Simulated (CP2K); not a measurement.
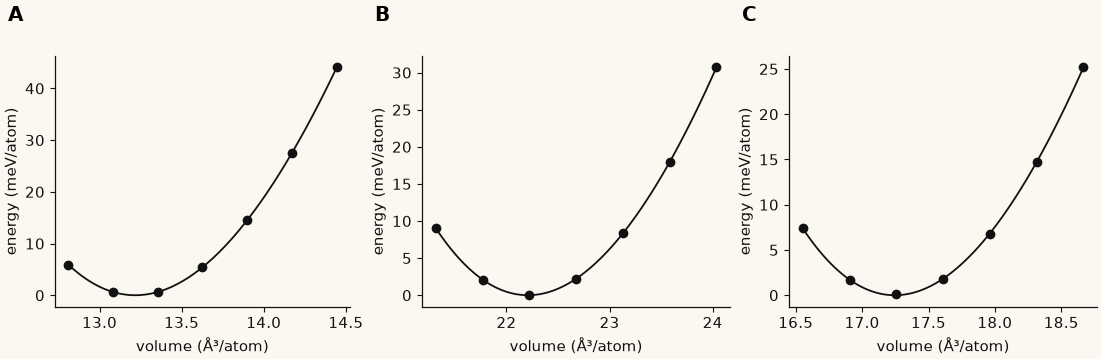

Each panel shows the energy against volume for one of these solids: AlAs, F-43m (No. 216); BAs, F-43m (No. 216); MgS, Fm-3m (No. 225).

Method: DFT in Gaussian orbitals with a plane-wave density, no spin polarisation; energies at scaled volumes of the given cell, shape and fractions fixed, counted from the fit's minimum, third-order Birch-Murnaghan fit (CP2K 2026.2). Level: LDA.

Match the panels to the solids.

A is BAs (energy from 0.63 meV/atom to 44.04 meV/atom, V0 13.22 Å³/atom, B0 144 GPa); B is AlAs (energy from 0.00 meV/atom to 30.69 meV/atom, V0 22.21 Å³/atom, B0 75 GPa); C is MgS (energy from 0.08 meV/atom to 25.16 meV/atom, V0 17.25 Å³/atom, B0 79.1 GPa).

Time and hardware: 3 timed runs behind this (LDA equation of state; inputs of 2 atoms) took 96 s to 2.6 min of wall time each, on one thread of AMD EPYC 9R45 (Zen 5) or Arm Neoverse V2. The hosts were shared, so the times are rough.
